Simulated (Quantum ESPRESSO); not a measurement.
## Al: single-point calculation (part 2 of 2)

Al (1 atom in the cell); Kohn-Sham DFT of a periodic cell, vdW-DF3-opt2, PseudoDojo 0.4.1 SR PBE standard, no spin polarisation (Quantum ESPRESSO 7.5); cutoff 544.23 eV, 11×11×11 k-mesh, fermi-dirac of 0.05 eV. The structure derives from an entry of the Crystallography Open Database.

## Output, continued
```
          k = 0.0000 0.0000 0.0000 (   531 PWs)   bands (ev):

    -3.2035  20.4484  20.4484  21.8836  21.8836  21.8837

          k = 0.0643 0.0643-0.0643 (   495 PWs)   bands (ev):

    -2.9800  17.5376  19.8021  19.8021  22.5794  22.8681

          k = 0.1286 0.1286-0.1286 (   489 PWs)   bands (ev):

    -2.3113  13.9022  19.0709  19.0709  22.3603  23.6817

          k = 0.1928 0.1928-0.1928 (   483 PWs)   bands (ev):

    -1.2038  10.4836  18.6636  18.6636  22.1564  22.1587

          k = 0.2571 0.2571-0.2571 (   483 PWs)   bands (ev):

     0.3330   7.3848  18.6199  18.6199  20.7366  20.7366

          k = 0.3214 0.3214-0.3214 (   470 PWs)   bands (ev):

     2.2848   4.6477  18.9473  18.9473  19.6630  19.6630

          k = 0.1286 0.0000-0.0000 (   495 PWs)   bands (ev):

    -2.9055  18.5434  18.5434  18.8510  21.2290  24.2177

          k = 0.1928 0.0643-0.0643 (   494 PWs)   bands (ev):

    -2.3855  15.2207  17.6201  18.9660  21.5447  22.2224

          k = 0.2571 0.1286-0.1286 (   486 PWs)   bands (ev):

    -1.4246  11.7534  17.0660  18.6305  19.9281  23.6956

          k = 0.3214 0.1928-0.1928 (   486 PWs)   bands (ev):

    -0.0316   8.5573  16.8878  18.3002  18.5280  23.1958

          k = 0.3857 0.2571-0.2571 (   478 PWs)   bands (ev):

     1.7812   5.7036  17.0685  17.0879  18.7555  22.0244

          k =-0.2571-0.3857 0.3857 (   477 PWs)   bands (ev):

     3.2081   4.0152  16.2106  17.6671  19.3811  21.2046

          k =-0.1928-0.3214 0.3214 (   477 PWs)   bands (ev):

     1.1314   6.6125  15.7461  18.6227  20.3900  20.7553

          k =-0.1286-0.2571 0.2571 (   483 PWs)   bands (ev):

    -0.5432   9.5806  15.6798  19.9190  20.6999  21.7583

          k =-0.0643-0.1928 0.1928 (   485 PWs)   bands (ev):

    -1.7934  12.8558  16.0270  20.8356  21.6553  23.3615

          k =-0.0000-0.1286 0.1286 (   493 PWs)   bands (ev):

    -2.6081  16.0576  17.0625  21.0281  22.1813  23.2758

          k = 0.2571 0.0000-0.0000 (   488 PWs)   bands (ev):

    -2.0151  16.5466  16.5466  16.6866  19.5022  19.8962

          k = 0.3214 0.0643-0.0643 (   482 PWs)   bands (ev):

    -1.2038  13.3392  15.8543  17.1637  17.4186  20.4102

          k = 0.3857 0.1286-0.1286 (   483 PWs)   bands (ev):

     0.0410  10.1078  15.5432  15.5542  17.2006  22.5215

          k = 0.4500 0.1928-0.1928 (   474 PWs)   bands (ev):

     1.7075   7.1635  14.1501  15.6133  17.3554  24.7464

          k =-0.1928-0.4500 0.4500 (   473 PWs)   bands (ev):

     3.7691   4.5835  13.1430  16.0648  17.8821  23.8290

          k =-0.1286-0.3857 0.3857 (   479 PWs)   bands (ev):

     2.3558   6.2447  12.5509  16.8975  18.8022  23.2616

          k =-0.0643-0.3214 0.3214 (   487 PWs)   bands (ev):

     0.5509   9.0271  12.4140  18.1081  20.0992  23.0371

          k = 0.0000-0.2571 0.2571 (   485 PWs)   bands (ev):

    -0.8364  11.6950  13.1410  19.6805  21.7178  22.7556

          k = 0.3857 0.0000-0.0000 (   480 PWs)   bands (ev):

    -0.5436  14.9637  15.0279  15.0285  15.0285  18.5249

          k = 0.4500 0.0643-0.0643 (   480 PWs)   bands (ev):

     0.5493  11.9655  13.0798  14.5863  15.8703  19.2304

          k = 0.5143 0.1286-0.1286 (   470 PWs)   bands (ev):

     2.0633   8.9954  11.5165  14.5268  16.1129  21.6032

          k =-0.1286-0.5143 0.5143 (   478 PWs)   bands (ev):

     3.9756   6.3222  10.3658  14.8488  16.5550  24.5164

          k =-0.0643-0.4500 0.4500 (   477 PWs)   bands (ev):

     3.9921   6.2517   9.6782  15.5536  17.3696  26.1260

          k =-0.0000-0.3857 0.3857 (   481 PWs)   bands (ev):

     2.0684   8.3962   9.9036  16.6413  18.5670  25.5918

          k = 0.5143 0.0000-0.0000 (   472 PWs)   bands (ev):

     1.4872  10.9451  13.7959  14.0146  14.0146  17.5122

          k = 0.5785 0.0643-0.0643 (   470 PWs)   bands (ev):

     2.8396   9.2235  11.1694  13.8257  15.0315  18.4762

          k =-0.0643-0.5785 0.5785 (   474 PWs)   bands (ev):

     4.5604   7.9048   8.5292  14.0189  15.5509  21.1217

          k =-0.0000-0.5143 0.5143 (   476 PWs)   bands (ev):

     6.0091   6.2003   7.6617  14.5944  16.2792  24.3118

          k = 0.6428-0.0000 0.0000 (   468 PWs)   bands (ev):

     3.9988   7.4011  13.2082  13.5079  13.5079  16.9779

          k =-0.0000-0.6428 0.6428 (   470 PWs)   bands (ev):

     5.1049   6.4467  10.8900  13.5723  14.7495  18.2179

          k = 0.2571 0.1286 0.0000 (   484 PWs)   bands (ev):

    -1.7196  13.8894  15.1157  19.7101  19.8170  21.6405

          k = 0.3214 0.1928-0.0643 (   481 PWs)   bands (ev):

    -0.6166  10.9492  14.2365  17.8482  20.0578  23.1139

          k = 0.3857 0.2571-0.1286 (   477 PWs)   bands (ev):

     0.9136   7.9184  14.1238  16.3384  20.1226  22.3635

          k =-0.2571-0.3857 0.5143 (   471 PWs)   bands (ev):

     2.8556   5.2072  14.4272  15.2306  20.4744  21.2985

          k = 0.3857 0.1286-0.0000 (   482 PWs)   bands (ev):

    -0.2511  12.2472  13.5457  15.3311  18.2761  20.3627

          k = 0.4500 0.1928-0.0643 (   475 PWs)   bands (ev):

     1.1295   9.5707  12.8587  13.6917  18.8298  22.1756

          k =-0.1928-0.4500 0.5785 (   481 PWs)   bands (ev):

     2.9231   6.8008  12.2832  13.1352  19.1843  23.9766

          k =-0.1286-0.3857 0.5143 (   475 PWs)   bands (ev):

     4.3334   5.1321  11.4517  13.6915  19.8339  23.2562

          k =-0.0643-0.3214 0.4500 (   478 PWs)   bands (ev):

     2.2829   7.6410  11.0506  14.6871  20.8301  22.7292

          k = 0.0000-0.2571 0.3857 (   480 PWs)   bands (ev):

     0.6233  10.0460  11.5371  16.0810  22.0287  22.1077

          k = 0.5143 0.1286 0.0000 (   475 PWs)   bands (ev):

     1.7755  11.1479  11.1850  12.5706  17.2070  19.4168

          k =-0.1286-0.5143 0.6428 (   476 PWs)   bands (ev):

     3.4094   8.7211   9.8089  12.1460  18.0440  21.4939

          k =-0.0643-0.4500 0.5785 (   480 PWs)   bands (ev):

     5.3904   6.2427   8.8379  12.5564  18.6741  24.4421

          k = 0.0000-0.3857 0.5143 (   478 PWs)   bands (ev):

     4.0607   7.2975   8.7772  13.4180  19.5914  25.2892

          k =-0.0643-0.5785 0.7071 (   473 PWs)   bands (ev):

     4.2800   7.6797  10.5973  12.0081  16.6675  18.9189

          k =-0.0000-0.5143 0.6428 (   479 PWs)   bands (ev):

     5.6523   7.0054   8.4998  11.8662  17.7776  21.2568

          k =-0.1928-0.4500 0.7071 (   479 PWs)   bands (ev):

     2.6372   8.9463  10.4022  12.1278  21.0255  22.5604

          k =-0.1286-0.3857 0.6428 (   478 PWs)   bands (ev):

     4.5408   6.8061  10.1416  11.0329  21.9566  22.8494

          k =-0.0643-0.4500 0.7071 (   475 PWs)   bands (ev):

     5.1205   8.3966   8.4718  10.0008  20.5012  22.2168

          k = 0.0000-0.3857 0.6428 (   472 PWs)   bands (ev):

     6.5023   6.7488   8.1731  10.0341  21.7479  24.5765

     the Fermi energy is     7.9027 ev

!    total energy              =      -4.64338639 Ry
     estimated scf accuracy    <          2.6E-11 Ry
     smearing contrib. (-TS)   =      -0.00029645 Ry
     internal energy E=F+TS    =      -4.64308994 Ry

     The total energy is F=E-TS. E is the sum of the following terms:
     one-electron contribution =       2.91300435 Ry
     hartree contribution      =       0.00737716 Ry
     xc contribution           =      -2.17138654 Ry
     ewald contribution        =      -5.39208490 Ry

     convergence has been achieved in   6 iterations

     Forces acting on atoms (cartesian axes, Ry/au):

     atom    1 type  1   force =     0.00000000    0.00000000    0.00000000

     Total force =     0.000000     Total SCF correction =     0.000000

     Computing stress (Cartesian axis) and pressure

          total   stress  (Ry/bohr**3)                   (kbar)     P=        2.52
   0.00001712   0.00000000   0.00000000            2.52        0.00        0.00
   0.00000000   0.00001712   0.00000000            0.00        2.52        0.00
   0.00000000   0.00000000   0.00001712            0.00        0.00        2.52

=------------------------------------------------------------------------------=
   JOB DONE.
=------------------------------------------------------------------------------=
```

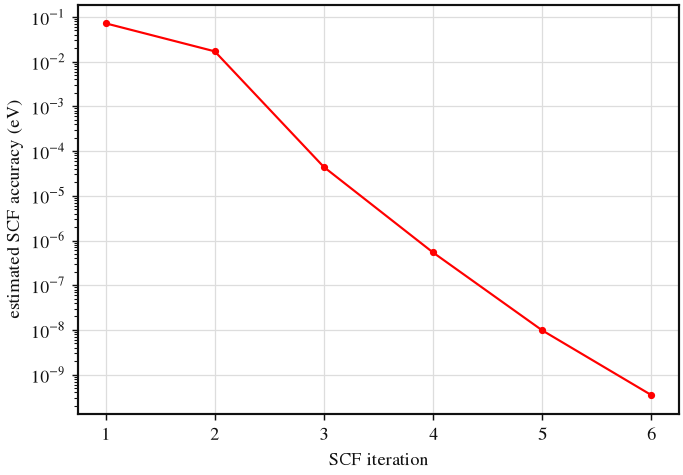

Convergence of the self-consistent field: estimated SCF accuracy against the iteration. The field takes 6 iterations in all.

The run was set up as follows.

## The input
```
&CONTROL
  calculation = 'scf'
  prefix = 'pwscf'
  outdir = './tmp'
  pseudo_dir = './pseudo'
  tprnfor = .true.
  tstress = .true.
  disk_io = 'nowf'
/
&SYSTEM
  ibrav = 0
  nat = 1
  ntyp = 1
  ecutwfc = 40
  nbnd = 6
  input_dft = 'vdw-df3-opt2'
  occupations = 'smearing'
  smearing = 'fd'
  degauss = 0.00367493
/
&ELECTRONS
  conv_thr = 2d-10
  electron_maxstep = 120
  mixing_beta = 0.5
/
ATOMIC_SPECIES
Al    26.9815 Al.upf
CELL_PARAMETERS angstrom
   0.0000000000    2.0248050000    2.0248050000
   2.0248050000    0.0000000000    2.0248050000
   2.0248050000    2.0248050000    0.0000000000
ATOMIC_POSITIONS crystal
Al     0.0000000000    0.0000000000    0.0000000000
K_POINTS automatic
11 11 11 0 0 0
```

Run as:
```bash
OMP_NUM_THREADS=1 pw.x -in pw.in > pw.out
```

## Results in brief

| quantity | value |
| --- | --- |
| outcome | converged |
| space group (tolerance 0.01 Å) | Fm-3m (225) |
| electrons treated | 3 |
| free energy | −63.1765 eV |
| Fermi energy | 7.903 eV |
| gap on the k-point mesh | none (metallic) |
| pressure | 0.25 GPa |
| largest force (length of the vector) | under 0.001 eV/Å |
| hardware | 1 thread of Arm Neoverse V2, 24 GiB of memory available, shared host |
| wall time | 56 s |
| peak memory | 0.05 GiB |

Also noted for this run: potentials made for another functional. Points of doubt noted for this run: potentials made for another functional.
